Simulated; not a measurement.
# Run report: Li2O, geometry relaxation (part 3 of 3)

The same run, continued: Li2O (slab, 36 atoms in the cell); DFT PBE+D3(BJ), scalar-relativistic, plane waves, PAW, no spin polarisation; cutoff 420 eV, 3×3×1 k-mesh, Gaussian smearing of 0.05 eV. The structure derives from an entry of the Crystallography Open Database. The input holds or restrains some coordinates. It belongs to a series of runs on one base structure; here: clean slab, lower planes held.

## Trajectory as extended XYZ (Å, eV, eV/Å), 4 frames, from step=1 to step=4
```
36
Lattice="6.3987 0.0000 0.0000 -3.1994 5.5415 0.0000 0.0000 0.0000 22.5307" Properties=species:S:1:pos:R:3:forces:R:3 step=1 energy=-11763.28558
Li    1.5997    2.7707    8.0000    0.0000   0.0000   0.1415
Li    3.1994    0.0000    8.0000    0.0000   0.0000   0.1415
Li   -1.5997    2.7707    8.0000    0.0000   0.0000   0.1415
Li    0.0000    0.0000    8.0000    0.0000   0.0000   0.1415
O     1.5997    0.9236    8.6531    0.0000   0.0000  -0.3328
O     0.0000    3.6943    8.6531    0.0000   0.0000  -0.3328
O     4.7991    0.9236    8.6531    0.0000   0.0000  -0.3328
O     3.1994    3.6943    8.6531    0.0000   0.0000  -0.3328
Li    3.1994    1.8472    9.3061    0.0000   0.0000   0.0592
Li    1.5997    4.6179    9.3061    0.0000   0.0000   0.0592
Li    0.0000    1.8472    9.3061    0.0000   0.0000   0.0592
Li   -1.5997    4.6179    9.3061    0.0000   0.0000   0.0592
Li    3.1994    3.6943   10.6123    0.0000   0.0000   0.0522
Li    4.7991    0.9236   10.6123    0.0000   0.0000   0.0522
Li    0.0000    3.6943   10.6123    0.0000   0.0000   0.0522
Li    1.5997    0.9236   10.6123    0.0000   0.0000   0.0522
O     3.1994    1.8472   11.2653    0.0000   0.0000   0.0000
O     1.5997    4.6179   11.2653    0.0000   0.0000   0.0000
O     0.0000    1.8472   11.2653    0.0000   0.0000   0.0000
O    -1.5997    4.6179   11.2653    0.0000   0.0000   0.0000
Li   -1.5997    2.7707   11.9184    0.0000   0.0000  -0.0522
Li    0.0000    0.0000   11.9184    0.0000   0.0000  -0.0522
Li    1.5997    2.7707   11.9184    0.0000   0.0000  -0.0522
Li    3.1994    0.0000   11.9184    0.0000   0.0000  -0.0522
Li   -1.5997    4.6179   13.2246    0.0000   0.0000  -0.0592
Li    0.0000    1.8472   13.2246    0.0000   0.0000  -0.0592
Li    1.5997    4.6179   13.2246    0.0000   0.0000  -0.0592
Li    3.1994    1.8472   13.2246    0.0000   0.0000  -0.0592
O    -1.5997    2.7707   13.8776    0.0000   0.0000   0.3328
O     0.0000    0.0000   13.8776    0.0000   0.0000   0.3328
O     1.5997    2.7707   13.8776    0.0000   0.0000   0.3328
O     3.1994    0.0000   13.8776    0.0000   0.0000   0.3328
Li    0.0000    3.6943   14.5307    0.0000   0.0000  -0.1415
Li    1.5997    0.9236   14.5307    0.0000   0.0000  -0.1415
Li    3.1994    3.6943   14.5307    0.0000   0.0000  -0.1415
Li    4.7991    0.9236   14.5307    0.0000   0.0000  -0.1415
36
Lattice="6.3987 0.0000 0.0000 -3.1994 5.5415 0.0000 0.0000 0.0000 22.5307" Properties=species:S:1:pos:R:3:forces:R:3 step=2 energy=-11763.30314
Li    1.5997    2.7707    8.0000    0.0000   0.0000   0.1414
Li    3.1994    0.0000    8.0000    0.0000   0.0000   0.1414
Li   -1.5997    2.7707    8.0000    0.0000   0.0000   0.1414
Li    0.0000    0.0000    8.0000    0.0000   0.0000   0.1414
O     1.5997    0.9236    8.6531    0.0000   0.0000  -0.3322
O     0.0000    3.6943    8.6531    0.0000   0.0000  -0.3322
O     4.7991    0.9236    8.6531    0.0000   0.0000  -0.3322
O     3.1994    3.6943    8.6531    0.0000   0.0000  -0.3322
Li    3.1994    1.8472    9.3061    0.0000   0.0000   0.0685
Li    1.5997    4.6179    9.3061    0.0000   0.0000   0.0685
Li    0.0000    1.8472    9.3061    0.0000   0.0000   0.0685
Li   -1.5997    4.6179    9.3061    0.0000   0.0000   0.0685
Li    3.1994    3.6943   10.6123    0.0000   0.0000   0.0734
Li    4.7991    0.9236   10.6123    0.0000   0.0000   0.0734
Li    0.0000    3.6943   10.6123    0.0000   0.0000   0.0734
Li    1.5997    0.9236   10.6123    0.0000   0.0000   0.0734
O     3.1994    1.8472   11.2686    0.0000   0.0000   0.0057
O     1.5997    4.6179   11.2686    0.0000   0.0000   0.0057
O     0.0000    1.8472   11.2686    0.0000   0.0000   0.0057
O    -1.5997    4.6179   11.2686    0.0000   0.0000   0.0057
Li   -1.5997    2.7707   11.9265    0.0000   0.0000  -0.0480
Li    0.0000    0.0000   11.9265    0.0000   0.0000  -0.0480
Li    1.5997    2.7707   11.9265    0.0000   0.0000  -0.0480
Li    3.1994    0.0000   11.9265    0.0000   0.0000  -0.0480
Li   -1.5997    4.6179   13.2299    0.0000   0.0000  -0.0045
Li    0.0000    1.8472   13.2299    0.0000   0.0000  -0.0045
Li    1.5997    4.6179   13.2299    0.0000   0.0000  -0.0045
Li    3.1994    1.8472   13.2299    0.0000   0.0000  -0.0045
O    -1.5997    2.7707   13.8981    0.0000   0.0000   0.1472
O     0.0000    0.0000   13.8981    0.0000   0.0000   0.1472
O     1.5997    2.7707   13.8981    0.0000   0.0000   0.1472
O     3.1994    0.0000   13.8981    0.0000   0.0000   0.1472
Li    0.0000    3.6943   14.5302    0.0000   0.0000  -0.0517
Li    1.5997    0.9236   14.5302    0.0000   0.0000  -0.0517
Li    3.1994    3.6943   14.5302    0.0000   0.0000  -0.0517
Li    4.7991    0.9236   14.5302    0.0000   0.0000  -0.0517
36
Lattice="6.3987 0.0000 0.0000 -3.1994 5.5415 0.0000 0.0000 0.0000 22.5307" Properties=species:S:1:pos:R:3:forces:R:3 step=3 energy=-11763.30857
Li    1.5997    2.7707    8.0000    0.0000   0.0000   0.1414
Li    3.1994    0.0000    8.0000    0.0000   0.0000   0.1414
Li   -1.5997    2.7707    8.0000    0.0000   0.0000   0.1414
Li    0.0000    0.0000    8.0000    0.0000   0.0000   0.1414
O     1.5997    0.9236    8.6531    0.0000   0.0000  -0.3316
O     0.0000    3.6943    8.6531    0.0000   0.0000  -0.3316
O     4.7991    0.9236    8.6531    0.0000   0.0000  -0.3316
O     3.1994    3.6943    8.6531    0.0000   0.0000  -0.3316
Li    3.1994    1.8472    9.3061    0.0000   0.0000   0.0825
Li    1.5997    4.6179    9.3061    0.0000   0.0000   0.0825
Li    0.0000    1.8472    9.3061    0.0000   0.0000   0.0825
Li   -1.5997    4.6179    9.3061    0.0000   0.0000   0.0825
Li    3.1994    3.6943   10.6123    0.0000   0.0000   0.1038
Li    4.7991    0.9236   10.6123    0.0000   0.0000   0.1038
Li    0.0000    3.6943   10.6123    0.0000   0.0000   0.1038
Li    1.5997    0.9236   10.6123    0.0000   0.0000   0.1038
O     3.1994    1.8472   11.2738    0.0000   0.0000  -0.0058
O     1.5997    4.6179   11.2738    0.0000   0.0000  -0.0058
O     0.0000    1.8472   11.2738    0.0000   0.0000  -0.0058
O    -1.5997    4.6179   11.2738    0.0000   0.0000  -0.0058
Li   -1.5997    2.7707   11.9335    0.0000   0.0000  -0.0249
Li    0.0000    0.0000   11.9335    0.0000   0.0000  -0.0249
Li    1.5997    2.7707   11.9335    0.0000   0.0000  -0.0249
Li    3.1994    0.0000   11.9335    0.0000   0.0000  -0.0249
Li   -1.5997    4.6179   13.2416    0.0000   0.0000   0.0240
Li    0.0000    1.8472   13.2416    0.0000   0.0000   0.0240
Li    1.5997    4.6179   13.2416    0.0000   0.0000   0.0240
Li    3.1994    1.8472   13.2416    0.0000   0.0000   0.0240
O    -1.5997    2.7707   13.9205    0.0000   0.0000   0.0054
O     0.0000    0.0000   13.9205    0.0000   0.0000   0.0054
O     1.5997    2.7707   13.9205    0.0000   0.0000   0.0054
O     3.1994    0.0000   13.9205    0.0000   0.0000   0.0054
Li    0.0000    3.6943   14.5391    0.0000   0.0000   0.0050
Li    1.5997    0.9236   14.5391    0.0000   0.0000   0.0050
Li    3.1994    3.6943   14.5391    0.0000   0.0000   0.0050
Li    4.7991    0.9236   14.5391    0.0000   0.0000   0.0050
36
Lattice="6.3987 0.0000 0.0000 -3.1994 5.5415 0.0000 0.0000 0.0000 22.5307" Properties=species:S:1:pos:R:3:forces:R:3 step=4 energy=-11763.30857
Li    1.5997    2.7707    8.0000    0.0000   0.0000   0.1414
Li    3.1994    0.0000    8.0000    0.0000   0.0000   0.1414
Li   -1.5997    2.7707    8.0000    0.0000   0.0000   0.1414
Li    0.0000    0.0000    8.0000    0.0000   0.0000   0.1414
O     1.5997    0.9236    8.6531    0.0000   0.0000  -0.3316
O     0.0000    3.6943    8.6531    0.0000   0.0000  -0.3316
O     4.7991    0.9236    8.6531    0.0000   0.0000  -0.3316
O     3.1994    3.6943    8.6531    0.0000   0.0000  -0.3316
Li    3.1994    1.8472    9.3061    0.0000   0.0000   0.0825
Li    1.5997    4.6179    9.3061    0.0000   0.0000   0.0825
Li    0.0000    1.8472    9.3061    0.0000   0.0000   0.0825
Li   -1.5997    4.6179    9.3061    0.0000   0.0000   0.0825
Li    3.1994    3.6943   10.6123    0.0000   0.0000   0.1039
Li    4.7991    0.9236   10.6123    0.0000   0.0000   0.1039
Li    0.0000    3.6943   10.6123    0.0000   0.0000   0.1039
Li    1.5997    0.9236   10.6123    0.0000   0.0000   0.1039
O     3.1994    1.8472   11.2738    0.0000   0.0000  -0.0058
O     1.5997    4.6179   11.2738    0.0000   0.0000  -0.0058
O     0.0000    1.8472   11.2738    0.0000   0.0000  -0.0058
O    -1.5997    4.6179   11.2738    0.0000   0.0000  -0.0058
Li   -1.5997    2.7707   11.9335    0.0000   0.0000  -0.0250
Li    0.0000    0.0000   11.9335    0.0000   0.0000  -0.0250
Li    1.5997    2.7707   11.9335    0.0000   0.0000  -0.0250
Li    3.1994    0.0000   11.9335    0.0000   0.0000  -0.0250
Li   -1.5997    4.6179   13.2416    0.0000   0.0000   0.0239
Li    0.0000    1.8472   13.2416    0.0000   0.0000   0.0239
Li    1.5997    4.6179   13.2416    0.0000   0.0000   0.0239
Li    3.1994    1.8472   13.2416    0.0000   0.0000   0.0239
O    -1.5997    2.7707   13.9205    0.0000   0.0000   0.0055
O     0.0000    0.0000   13.9205    0.0000   0.0000   0.0055
O     1.5997    2.7707   13.9205    0.0000   0.0000   0.0055
O     3.1994    0.0000   13.9205    0.0000   0.0000   0.0055
Li    0.0000    3.6943   14.5391    0.0000   0.0000   0.0050
Li    1.5997    0.9236   14.5391    0.0000   0.0000   0.0050
Li    3.1994    3.6943   14.5391    0.0000   0.0000   0.0050
Li    4.7991    0.9236   14.5391    0.0000   0.0000   0.0050
```

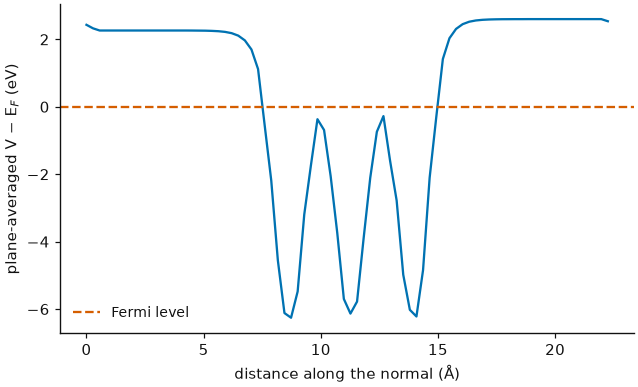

**Figure 1.** Plane average of the electrostatic potential energy of an electron across the cell, from the Fermi level. The vacuum level lies 2.60 eV above the Fermi level on the upper side and 2.26 eV on the lower.

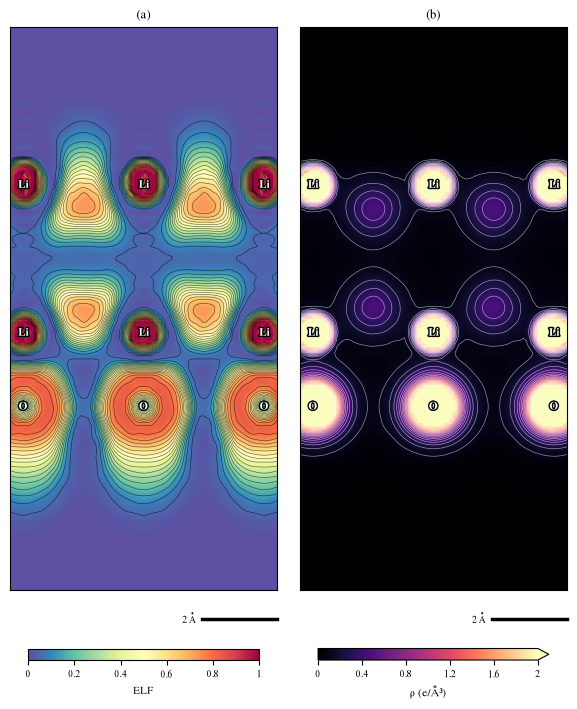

**Figure 2.** (a) electron localisation function; (b) valence electron density on the (100) plane of the calculation cell, a cut from vacuum to vacuum. The section cuts through O and Li sites. Li–O (1.96 Å): the density is about 0.4 e/Å³ at the midpoint; the ELF is about 0.55 at the midpoint. The density dies away to nearly zero in the vacuum. The strong features right at Li lie inside the PAW spheres (semicore, d or f shells) and say nothing about bonding. In a PAW calculation such maps are meaningful between the atoms, not at the nuclei.

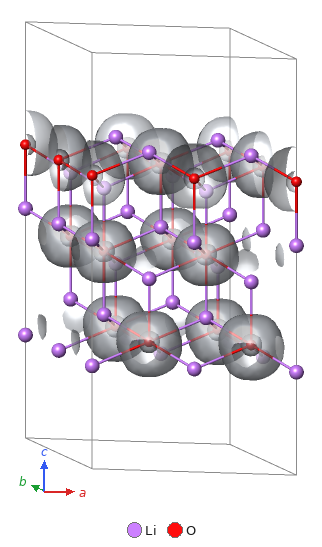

**Figure 3.** Isosurface of the electron localisation function at 0.65 (grey), seen slightly off an axis. Only the valence region is drawn (cores and ρ < 0.01 e/Å³ removed). Sticks mark near contacts. Profiles from the grid: Li–O (1.95 Å): the ELF is about 0.60 at the midpoint.

## Key numbers

- outcome: converged under the restraints of the input
- electrons treated: 144
- free energy: −11763.3086 eV
- vacuum level above the Fermi level, top face: 2.60 eV
- vacuum level above the Fermi level, bottom face: 2.26 eV
- Fermi energy: 0.068 eV
- gap on the k-point mesh: 2.65 eV
- final volume: 798.91 Å³
- vacuum level above the Fermi level (upper face): 2.60 eV
- largest force (length of the vector) at the end, held atoms and coordinates included: 0.332 eV/Å
- wall time: 32 s (CPU time 2.1 min)
- peak memory: 1.4 GiB

## Notes

The program warns: the exchange-correlation potential is rough where the density is thin.

Hardware: 4 threads of Arm Neoverse V1. The host was shared with other jobs. The program was a development build.
